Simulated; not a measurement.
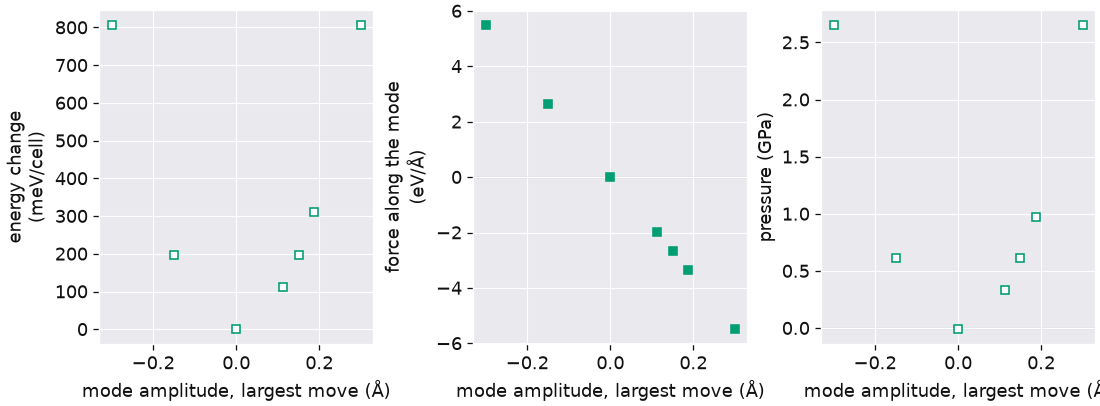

Plotted: energy change, force along the mode and pressure against mode amplitude for MgO, space group Fm-3m (No. 225).

Structure:
```xyz
4
Lattice="0.0000 -2.1071 -2.1071 0.0000 2.1071 -2.1071 4.2142 0.0000 0.0000" Properties=species:S:1:pos:R:3 pbc="T T T"
Mg    2.1071    0.0000   -2.1071
Mg    0.0000    0.0000    0.0000
O     0.0000    0.0000   -2.1071
O     2.1071    0.0000    0.0000
```

Displacement pattern for amplitude 1 (x, y, z for each atom, in the order of the cell):
| atom | x | y | z |
| --- | --- | --- | --- |
| Mg1 | 0.00 | 1.00 | 0.00 |
| Mg2 | 0.00 | −1.00 | 0.00 |
| O3 | 0.00 | −0.56 | 0.00 |
| O4 | 0.00 | 0.56 | 0.00 |

Computed with an electronic-structure code: a normal mode of the cell frozen into a crystal at growing amplitude, by plane-wave density functional theory with PAW datasets, free energies less that of the undisturbed cell, pressure positive in compression; scalar-relativistic. Level: PBEsol, no spin polarisation.

```json
{"setting": "wave cutoff", "value": "420 eV"}
{"setting": "k mesh", "value": "8×8×6"}
{"setting": "occupations", "value": "Gaussian"}
{"setting": "smearing width", "value": "0.05 eV"}
{"setting": "k shift", "value": "(0, 0, 0) (mesh steps)"}
{"setting": "start", "value": "relaxed"}
```

The points at mode amplitude −0.225, −0.075, 0.15 and 0.3 follow from computed ones by symmetry.

The points at mode amplitude −0.2250 Å, −0.0750 Å, 0.0375 Å, 0.0750 Å, 0.2250 Å and 0.2625 Å are left out of the plot. What values does the calculation give there?

```json
{"mode amplitude, largest move (Å)": "-0.2250", "energy change (meV/cell)": "449.0", "force along the mode (eV/Å)": "4.1", "pressure (GPa)": "1.432"}
{"mode amplitude, largest move (Å)": "-0.0750", "energy change (meV/cell)": "49.2", "force along the mode (eV/Å)": "1.3", "pressure (GPa)": "0.142"}
{"mode amplitude, largest move (Å)": "0.0375", "energy change (meV/cell)": "12.3", "force along the mode (eV/Å)": "-0.7", "pressure (GPa)": "0.028"}
{"mode amplitude, largest move (Å)": "0.0750", "energy change (meV/cell)": "49.2", "force along the mode (eV/Å)": "-1.3", "pressure (GPa)": "0.142"}
{"mode amplitude, largest move (Å)": "0.2250", "energy change (meV/cell)": "449.0", "force along the mode (eV/Å)": "-4.1", "pressure (GPa)": "1.432"}
{"mode amplitude, largest move (Å)": "0.2625", "energy change (meV/cell)": "614.3", "force along the mode (eV/Å)": "-4.8", "pressure (GPa)": "1.989"}
```

Run times: 9 of the runs behind this (PBEsol single point; inputs of 4 atoms) took 3.6 to 4.3 s of wall time each (median 3.9 s), on 2 threads of Intel Xeon at 2.5 GHz (Skylake/Cascade Lake). Launch command: `dft run input.yaml --threads 2 --pin off --max-ram 5120MiB --backend cpu --events-out ev --progress --plain --runs-dir out`. The hosts were shared, so the times are rough. The program was a development build.
